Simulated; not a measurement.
# ZrN: relaxing cell and atoms and phonons, part 2 of 2

Aim: for ZrN, 2 runs in a chain (relaxing cell and atoms and phonons).

DFT PBEsol, scalar-relativistic, plane waves, PAW.

### Step 3. Phonons

The COD entry's cell or inner coordinates are ideal or old and differ from later refinements, so a difference from it is no clean test against experiment.

It takes the final geometry of step 2.

Contents of input.yaml:

```yaml
crystal:
  lattice:
    - [0.0, 2.2133830023, 2.2133830023]
    - [2.2133830023, 0.0, 2.2133830023]
    - [2.2133830023, 2.2133830023, 0.0]
  atoms:
    - { symbol: Zr, position: [0.5, 0.5, 0.5] }
    - { symbol: "N", position: [0.0, 0.0, 0.0] }
scf:
  occupations: { method: methfessel_paxton, width: 0.1 }
output:
  forces: true
  stress: true
  eigenvalues: true
hamiltonian:
  xc: pbesol
phonons:
  method: dfpt
  dielectric: false
  eigenvectors: false
  qmesh: [4, 4, 4]
  qpath:
    path:
      - [[0.0, 0.0, 0.0], [0.5, 0.0, 0.5], [0.625, 0.25, 0.625]]
      - [[0.375, 0.375, 0.75], [0.0, 0.0, 0.0], [0.5, 0.5, 0.5], [0.5, 0.25, 0.75], [0.5, 0.0, 0.5]]
    npoints: 20
kpoints:
  mp_grid: { grid: [16, 16, 16] }
```

Run with:

```console
$ dft run input.yaml --threads 4 --pin off --max-ram 12288MiB --backend cpu --events-out ev --progress --plain --runs-dir out
```

Standard output:

```text
Warning: RAYON_NUM_THREADS=4 ignored (pool sized by the plan → 4); use --threads N
Engine: dft, x86_64-unknown-linux-gnu
Pseudopotentials: kind: paw
Pseudopotential: Zr, paw, valence charge 12, recommended cutoff 420 eV (normal), Zr.paw
Pseudopotential: N, paw, valence charge 5, recommended cutoff 420 eV (normal), N.paw
Functional definition: PBEsol
  exchange = pbesol_x
  correlation = pbesol_c
Crystal: 2 atoms, lattice volume = 21.687 Å³
Basis set: ecut = 420 eV, 411 PW (Γ), exchange–correlation on 48×48×48 points (8 copies of the dense FFT grid, shifted against one another)
Bands: 13, of which v1, the nominal top of the filled ones, is band 9 counted from 1 (8 counted from 0)
Symmetry: 48 space group operations
k-points: 145 of 4096
Non-local potential: Zr, projectors of the file, l = 0: 3, l = 1: 2, l = 2: 2, l = 3: 2
Non-local potential: N, projectors of the file, l = 0: 2, l = 1: 2, l = 2: 1
PAW form: soft (Blöchl's): semilocal exchange-correlation on the pseudo side does not see the compensation charge
PAW frozen core: Zr, regenerated for the run's functional, and the local potential with it (the file was generated under x = pbe(κ = 0.804, μ = 0.2195149727645171), c = pbe(β = 0.06672455060314922))
PAW frozen core: N, regenerated for the run's functional, and the local potential with it (the file was generated under x = pbe(κ = 0.804, μ = 0.2195149727645171), c = pbe(β = 0.06672455060314922))
PAW one-centre angular grid: Zr, 590 points (default); XC on 64 Gauss nodes
PAW one-centre angular grid: N, 110 points (default); XC on 64 Gauss nodes
Initial density: superposition of atomic densities (neutral atoms: chi_scale 0, normalization atom), corrected by the library's trained network
Initial wavefunctions: pseudopotential atomic-orbital guess
Functional: x = pbesol(κ = 0.804, μ = 0.12345679012345678), c = pbesol(β = 0.046)
SCF iter   1: F=—  HF=-4510.836318 eV  |F-HF|=—  |Δ(HF+E_count)|=         —  Δρ=1.31e-2  dr2=3.79e-2  ethr=1.77e-3  ⟨swp⟩=5.0  Hψ=9277  notcnv=0
preconditioner: auto → none  [metal: Δε(μ)=0.010 eV  Ē_g=19.470 eV  σ=0.100 eV  W_gap=0.08  n_scr=8 (ndim 8)  ℏωp=30.9 eV  f_vac=0.000  D(μ)=0.86/eV (n_scr^D=8)  sad-step TF]
SCF iter   2: F=—  HF=-4510.830458 eV  |F-HF|=—  |Δ(HF+E_count)|=   5.86e-3  S|Δr|=    0.00e0  Δρ=7.66e-3  dr2=1.44e-2  ethr=2.23e-4  ⟨swp⟩=1.0  Hψ=3045  notcnv=0
SCF iter   3: F=—  HF=-4510.827135 eV  |F-HF|=—  |Δ(HF+E_count)|=   3.32e-3  S|Δr|=    0.00e0  Δρ=7.74e-4  dr2=6.87e-5  ethr=8.49e-5  ⟨swp⟩=2.0  Hψ=2250  notcnv=0  defer=1
SCF iter   4: F=—  HF=-4510.827111 eV  |F-HF|=—  |Δ(HF+E_count)|=   2.40e-5  S|Δr|=    0.00e0  Δρ=1.05e-4  dr2=2.48e-6  ethr=4.04e-7  ⟨swp⟩=2.8  Hψ=3128  notcnv=0  defer=1
SCF iter   5: F=—  HF=-4510.827112 eV  |F-HF|=—  |Δ(HF+E_count)|=   8.64e-7  S|Δr|=    0.00e0  Δρ=1.13e-5  dr2=1.16e-8  ethr=1.46e-8  ⟨swp⟩=2.6  Hψ=3084  notcnv=0  defer=1
SCF iter   6: F=—  HF=-4510.827112 eV  |F-HF|=—  |Δ(HF+E_count)|=   8.60e-8  S|Δr|=    0.00e0  Δρ=9.93e-7  dr2=4.61e-11  ethr=6.83e-11  ⟨swp⟩=2.1  Hψ=2866  notcnv=0  defer=1
SCF iter   7: F=-4510.827112 eV  HF=-4510.827112 eV  |F-HF|=9.09e-13  |Δ(HF+E_count)|=  4.46e-11  S|Δr|=    0.00e0  Δρ=7.94e-8  dr2=1.40e-12  ethr=1.00e-12  ⟨swp⟩=6.6  Hψ=7762  notcnv=0
SCF 1 converged in 7 iterations: F = -4510.827112 eV  dr2 = 1.40e-12
phonons: the bands overlap, so this run is a metal and interpolates without the dipole-dipole term. If the crystal is really an insulator or semiconductor, its LO-TO splitting is missing
NSCF: frozen V_eff on 145 k-points
NSCF: frozen V_eff on 349 k-points
DFPT response loops at q = (0, 0, 0) (fractional): preconditioner auto → Kerker (q_TF=auto, 2.620 Å⁻¹) (partly filled bands, converged f_vac=0.000); β = 1.00, the filter's whole step (`scf.mixing.beta` (0.50) is not read by the response loops under this deck's `scf.mixing.preconditioner`; to damp them name `kerker` or `kerker_dos`, under which they read `scf.mixing.beta`, and type it under 1.00, their step now; both keys bind the ground state too); Broyden in place of MSR1
NSCF: frozen V_eff on 4352 k-points
DFPT response loops at q = (0, 0, 0.25) (fractional): mixed as the last ones told, above
NSCF: frozen V_eff on 2196 k-points
DFPT response loops at q = (0, 0, -0.5) (fractional): mixed as the last ones told, above
NSCF: frozen V_eff on 2320 k-points
DFPT response loops at q = (0, 0.25, 0.25) (fractional): mixed as the last ones told, above
NSCF: frozen V_eff on 8192 k-points
DFPT response loops at q = (0, 0.25, -0.5) (fractional): mixed as the last ones told, above
NSCF: frozen V_eff on 4352 k-points
DFPT response loops at q = (0, 0.25, -0.25) (fractional): mixed as the last ones told, above
NSCF: frozen V_eff on 1242 k-points
DFPT response loops at q = (0, -0.5, -0.5) (fractional): mixed as the last ones told, above
NSCF: frozen V_eff on 2320 k-points
DFPT response loops at q = (0.25, -0.5, -0.25) (fractional): mixed as the last ones told, above
SCF converged after 7 iterations
Stability not checked: this state was not tested for a lower state beside it, because cold or Methfessel-Paxton smearing, or corrected tetrahedra, fill the levels in a way that the test cannot read (fill_not_monotonic; see scf.lower_state_search)
Free energy (F): -4510.827112 eV
Harris-Foulkes:  -4510.827112 eV  (|F-HF|=9.09e-13)
Internal energy: -4510.826509 eV  (E = F + TS)
E sigma→0 (E₀):  -4510.826961 eV
Entropy (-TS):   -0.000602 eV (-0.301 meV/atom)
Fermi energy:    19.558343 eV
Step filling:    the computed levels leave a gap of 0.0099 eV = 0.1 smearing widths at the electron count; against every level under it full and every level over it empty, smearing changes F+E_penalty+E_count by -0.437 meV and its σ→0 estimate by -0.287 meV
--- Per-component energies (eV) ---
  E_band       = 6.939872
  E_kinetic    = 474.986954
  E_local      = -562.183666  (includes V_loc(G=0)·N_el)
  E_nonlocal   = 125.279136
  E_hartree    = 170.960725
  E_xc         = -224.850712
  E_vxc        = -272.833190  (∫ρ·V_xc dr)
  E_paw        = -3022.302667  (= ΣΔE_a)
  E_vpaw       = -100.230927  (= ΣTr[D̂ρ^β])
  E_aug_tail   = 0.000113  (compensation charges beyond the density's cutoff)
  E_ewald      = -1472.910212
  E_core_change = 0.193819  (= ΣΔE_core)
  E_smearing   = -0.000602  (= −TS)
  E_closure    = 0.000000  (closes the sum)
  Σ components = -4510.827112   (vs F -4510.827112, Δ=0.00e0)
--- Forces (eV/Å), atoms counted from 1 ---
  atom   1  Zr     0.00000000    -0.00000000     0.00000000
  atom   2  N     -0.00000000    -0.00000000     0.00000000
  max |Σ_I F_I| component: 3.34e-29 eV/Å
--- Stress (GPa, compression-positive) ---
       26.999645      -0.000000       0.000000
       -0.000000      26.999645       0.000000
        0.000000      -0.000000      26.999645
  P = ⅓ Tr σ = 26.9996 GPa (269.996 kbar)
--- Band table (eV; the first three rows and the last of 145) ---
  k-point 0: bands = ["-29.6051", "-7.1196", "-7.1196", "-7.1196", "2.9343", "16.8067", "16.8067", "16.8067", "19.1012", "19.1012", "19.1012", "21.3925", "21.3925"]
  k-point 1: bands = ["-29.5965", "-7.1961", "-7.1245", "-7.1245", "3.0404", "16.4339", "16.5307", "16.5307", "19.2415", "19.2415", "19.2468", "21.7375", "21.7375"]
  k-point 2: bands = ["-29.5721", "-7.4070", "-7.1384", "-7.1384", "3.3385", "15.5894", "15.9141", "15.9141", "19.5249", "19.6007", "19.6007", "22.6116", "22.6116"]
  k-point 144: bands = ["-29.3005", "-8.0622", "-8.0622", "-7.7486", "4.1810", "13.7275", "14.7598", "14.7598", "20.7317", "20.7317", "24.9279", "25.2309", "26.4777"]
--- Phonons (Γ-DFPT): 2 representative perturbations + reference (Σ response iterations 6) ---
  ASR residual: 7.347e-5 → 0.000e0 eV/Å²; symmetrization residual: 1.409e-7 eV/Å²
  ASR residual per site (eV/Å²): 1.61e-5 7.35e-5
  Γ frequencies (cm⁻¹): 0.00 0.00 0.00 573.32 573.32 573.32
--- Phonons (arbitrary-q DFPT): 8 irreducible q on the 4×4×4 mesh ---
  q = [0.0000, 0.0000, 0.0000] (star 1, of the zone-centre solve; hermiticity 1.92e-8, symmetrization 2.22e-13): -0.00 -0.00 0.00 573.32 573.32 573.32
  q = [0.0000, 0.0000, 0.2500] (star 8, 2 solved perturbations on 2176 of 4096 k-point pairs; hermiticity 1.28e-8, symmetrization 2.65e-14): 155.69 155.69 233.31 569.44 591.55 591.55
  q = [0.0000, 0.0000, -0.5000] (star 4, 2 solved perturbations on 1098 of 4096 k-point pairs; hermiticity 2.40e-14, symmetrization 2.10e-14): 196.80 196.80 238.39 554.53 574.32 574.32
  q = [0.0000, 0.2500, 0.2500] (star 6, 4 solved perturbations in 3616 linear systems a pass and spin channel, the states on 1160 of 4096 k-point pairs; hermiticity 4.03e-8, symmetrization 3.75e-14): 149.17 149.17 229.62 563.19 563.19 594.60
  q = [0.0000, 0.2500, -0.5000] (star 24, 4 solved perturbations in 12544 linear systems a pass and spin channel, the states on 4096 of 4096 k-point pairs; hermiticity 2.53e-8, symmetrization 1.52e-14): 201.33 211.21 254.64 550.03 574.83 586.12
  q = [0.0000, 0.2500, -0.2500] (star 12, 4 solved perturbations in 6672 linear systems a pass and spin channel, the states on 2176 of 4096 k-point pairs; hermiticity 2.48e-8, symmetrization 3.10e-14): 191.66 200.06 244.60 543.02 572.38 590.08
  q = [0.0000, -0.5000, -0.5000] (star 3, 4 solved perturbations in 1940 linear systems a pass and spin channel, the states on 621 of 4096 k-point pairs; hermiticity 4.87e-8, symmetrization 2.79e-14): 218.65 218.65 259.49 548.76 576.01 576.01
  q = [0.2500, -0.5000, -0.2500] (star 6, 4 solved perturbations in 3498 linear systems a pass and spin channel, the states on 1160 of 4096 k-point pairs; hermiticity 3.03e-8, symmetrization 2.20e-14): 191.37 240.40 240.40 543.75 543.75 560.17
  sum rule: each row above includes the acoustic sum rule's correction from the zone centre's row sums; it moved no ω² by more than (1.19 cm⁻¹)²
  mesh force constants: q→R imaginary residual 3.78e-18; ASR residual 7.347e-5 → 0.000e0 eV/Å²; symmetrization residual 1.066e-14 eV/Å²
  interpolated dispersion: 122 rows × 6 modes
  density of states and harmonic sums: on the 24×24×24 q-mesh, interpolated from the force constants of a 4×4×4 supercell (no non-analytic term)
  largest difference from the sums on the solved wave vectors: F 9.83e-3 eV, S 1.38e-5 and C_V 4.02e-6 eV/K
  zero-point energy: 0.144715 eV/cell   skipped modes (ω ≤ 0): 3   left out of the sums: 3.62e-5 of the cell's modes: C_V's classical limit lies that fraction below 3 k_B per atom; for a crystal, a wire or a layer, F and S can be off by more, and a phonons.interpolated_qmesh denser along its periods is the remedy for the sampling
```

Run time: 2.5 min. Hardware: 4 threads of Intel Xeon 6975P-C (Granite Rapids), shared host; peak memory 3.1 GiB.

From phbands.tsv, interpolated from the 4×4×4 mesh, the frequencies at the labelled points (cm⁻¹; i: imaginary):

```
point              frequencies
    X  219 219 260 549 576 576
    U  211 224 248 527 573 585
    K  211 224 248 527 573 585
    L  197 197 238 554 574 574
    W  191 240 240 544 544 560
```

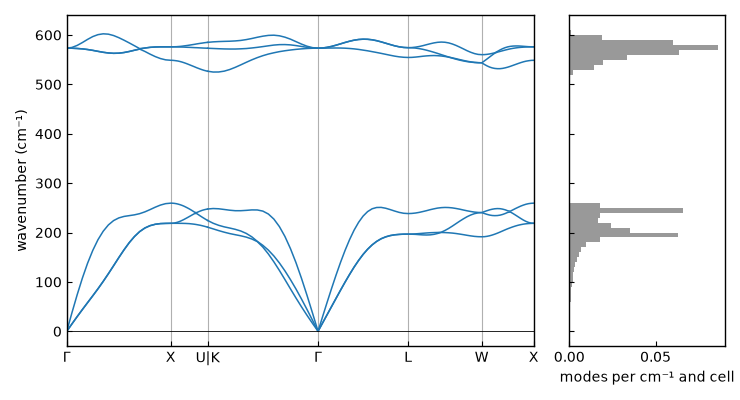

Phonon dispersion and density of states; imaginary frequencies are drawn below zero.

Harmonic thermodynamics from phthermo.tsv, per atom:

| T (K) | F_vib (meV) | S (k_B) | C_V (k_B) |
| --- | --- | --- | --- |
| 0 | 72.4 | 0.00 | 0.00 |
| 10 | 72.4 | 0.00 | 0.00 |
| 20 | 72.4 | 0.00 | 0.01 |
| 30 | 72.4 | 0.01 | 0.03 |
| 40 | 72.3 | 0.02 | 0.08 |
| 50 | 72.3 | 0.05 | 0.17 |
| 60 | 72.3 | 0.09 | 0.29 |
| 70 | 72.2 | 0.14 | 0.41 |
| 80 | 72.0 | 0.21 | 0.54 |
| 90 | 71.8 | 0.28 | 0.66 |
| 100 | 71.5 | 0.35 | 0.78 |
| 110 | 71.2 | 0.43 | 0.89 |
| 120 | 70.8 | 0.51 | 0.99 |
| 130 | 70.3 | 0.60 | 1.09 |
| 140 | 69.8 | 0.68 | 1.18 |
| 150 | 69.1 | 0.77 | 1.27 |
| 160 | 68.4 | 0.85 | 1.36 |
| 170 | 67.7 | 0.94 | 1.45 |
| 180 | 66.8 | 1.02 | 1.53 |
| 190 | 65.9 | 1.10 | 1.60 |
| 200 | 64.9 | 1.19 | 1.68 |
| 210 | 63.9 | 1.27 | 1.75 |
| 220 | 62.7 | 1.36 | 1.81 |
| 230 | 61.5 | 1.44 | 1.87 |
| 240 | 60.3 | 1.52 | 1.93 |
| 250 | 58.9 | 1.60 | 1.98 |
| 260 | 57.5 | 1.68 | 2.04 |
| 270 | 56.0 | 1.75 | 2.08 |
| 280 | 54.5 | 1.83 | 2.13 |
| 290 | 52.9 | 1.91 | 2.17 |
| 300 | 51.2 | 1.98 | 2.21 |
| 310 | 49.5 | 2.05 | 2.25 |
| 320 | 47.7 | 2.13 | 2.28 |
| 330 | 45.8 | 2.20 | 2.32 |
| 340 | 43.9 | 2.27 | 2.35 |
| 350 | 41.9 | 2.33 | 2.38 |
| 360 | 39.8 | 2.40 | 2.40 |
| 370 | 37.7 | 2.47 | 2.43 |
| 380 | 35.6 | 2.53 | 2.45 |
| 390 | 33.4 | 2.60 | 2.48 |
| 400 | 31.1 | 2.66 | 2.50 |
| 410 | 28.8 | 2.72 | 2.52 |
| 420 | 26.4 | 2.78 | 2.54 |
| 430 | 24.0 | 2.84 | 2.56 |
| 440 | 21.5 | 2.90 | 2.57 |
| 450 | 19.0 | 2.96 | 2.59 |
| 460 | 16.4 | 3.02 | 2.61 |
| 470 | 13.8 | 3.07 | 2.62 |
| 480 | 11.1 | 3.13 | 2.63 |
| 490 | 8.4 | 3.18 | 2.65 |
| 500 | 5.6 | 3.24 | 2.66 |
| 510 | 2.8 | 3.29 | 2.67 |
| 520 | 0.0 | 3.34 | 2.68 |
| 530 | -2.9 | 3.39 | 2.69 |
| 540 | -5.9 | 3.44 | 2.70 |
| 550 | -8.9 | 3.49 | 2.71 |
| 560 | -11.9 | 3.54 | 2.72 |
| 570 | -15.0 | 3.59 | 2.73 |
| 580 | -18.1 | 3.64 | 2.74 |
| 590 | -21.2 | 3.68 | 2.75 |
| 600 | -24.4 | 3.73 | 2.76 |
| 610 | -27.7 | 3.78 | 2.76 |
| 620 | -30.9 | 3.82 | 2.77 |
| 630 | -34.3 | 3.87 | 2.78 |
| 640 | -37.6 | 3.91 | 2.78 |
| 650 | -41.0 | 3.95 | 2.79 |
| 660 | -44.4 | 4.00 | 2.79 |
| 670 | -47.9 | 4.04 | 2.80 |
| 680 | -51.4 | 4.08 | 2.81 |
| 690 | -54.9 | 4.12 | 2.81 |
| 700 | -58.5 | 4.16 | 2.82 |
| 710 | -62.1 | 4.20 | 2.82 |
| 720 | -65.7 | 4.24 | 2.83 |
| 730 | -69.4 | 4.28 | 2.83 |
| 740 | -73.1 | 4.32 | 2.83 |
| 750 | -76.8 | 4.36 | 2.84 |
| 760 | -80.6 | 4.39 | 2.84 |
| 770 | -84.4 | 4.43 | 2.85 |
| 780 | -88.2 | 4.47 | 2.85 |
| 790 | -92.1 | 4.50 | 2.85 |
| 800 | -96.0 | 4.54 | 2.86 |
| 810 | -99.9 | 4.58 | 2.86 |
| 820 | -103.9 | 4.61 | 2.86 |
| 830 | -107.9 | 4.64 | 2.87 |
| 840 | -111.9 | 4.68 | 2.87 |
| 850 | -115.9 | 4.71 | 2.87 |
| 860 | -120.0 | 4.75 | 2.88 |
| 870 | -124.1 | 4.78 | 2.88 |
| 880 | -128.3 | 4.81 | 2.88 |
| 890 | -132.4 | 4.85 | 2.88 |
| 900 | -136.6 | 4.88 | 2.89 |
| 910 | -140.8 | 4.91 | 2.89 |
| 920 | -145.1 | 4.94 | 2.89 |
| 930 | -149.3 | 4.97 | 2.89 |
| 940 | -153.6 | 5.00 | 2.90 |
| 950 | -158.0 | 5.03 | 2.90 |
| 960 | -162.3 | 5.06 | 2.90 |
| 970 | -166.7 | 5.09 | 2.90 |
| 980 | -171.1 | 5.12 | 2.90 |
| 990 | -175.5 | 5.15 | 2.91 |
| 1000 | -180.0 | 5.18 | 2.91 |

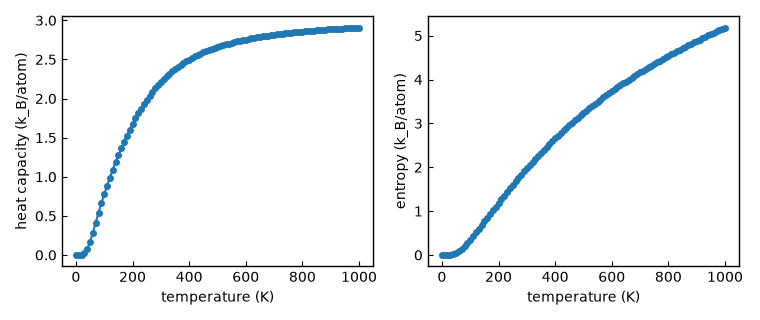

Harmonic heat capacity and entropy; the classical limit of the heat capacity is 3 k_B.

### Step 4. Results

What follows sums up all 2 parts.

| step | volume (Å³/atom) | pressure (GPa) | energy (eV) | gap on the mesh (eV) | time |
| --- | --- | --- | --- | --- | --- |
| 2 | 10.84 | 27.0 | -4510.827 | 0.00 | 4.6 s |

```
                       quantity                   value
highest frequency on the q mesh                595 cm⁻¹
              zero-point energy           72.4 meV/atom
             S and C_V at 300 K  1.98 and 2.21 k_B/atom
```

What this shows: On the 4×4×4 q mesh all modes are real. At 300 K the heat capacity has reached 74 % of the Dulong–Petit value: stiff, high modes are still partly frozen out. The final runs have no spin polarisation, so no magnetic state was tried and one may lie lower.
